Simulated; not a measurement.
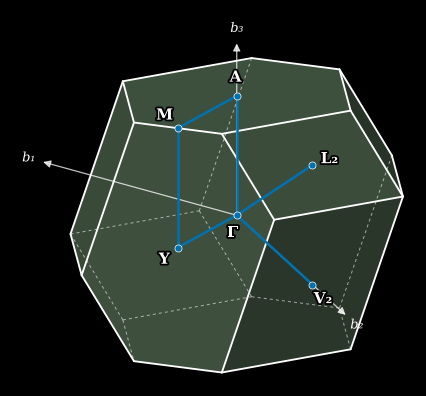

For Al6SbP5, the end point of a relaxation with the program, DFT PBE, scalar-relativistic, plane waves, PAW: the first Brillouin zone and its special points. Symmetry computed with spglib at a tolerance of 0.002 Å; standard conventional cell.

Space group Cm (No. 8); a = 6.880 Å, b = 11.924 Å, c = 6.881 Å, α = 90.00°, β = 109.37°, γ = 90.00°.

Labels and path follow the convention of Hinuma et al. (2017), as computed by seekpath; the arrows show the directions of the reciprocal primitive vectors b₁, b₂, b₃, in which coordinates are given; lengths include the factor 2π.

Q: List the special points with their coordinates and distances from Γ.

A:
```csv
point,k₁,k₂,k₃,length of k (1/Å)
Γ,0,0,0,0.000
Y,1/2,1/2,0,0.527
A,0,0,1/2,0.484
M,1/2,1/2,1/2,0.715
V₂,0,1/2,0,0.551
L₂,0,1/2,1/2,0.619
```

Q: What is the zone's volume?

A: (2π)³ over the primitive cell's volume of 266.24 Å³: 0.932 Å⁻³.

Timing: the PBE cell relaxation behind this (12 atoms in its input) took 2 min (wall time) on 2 threads of Arm Neoverse V2, with a peak memory of 0.74 GiB. The host was shared, so the time is rough. The program was a development build.
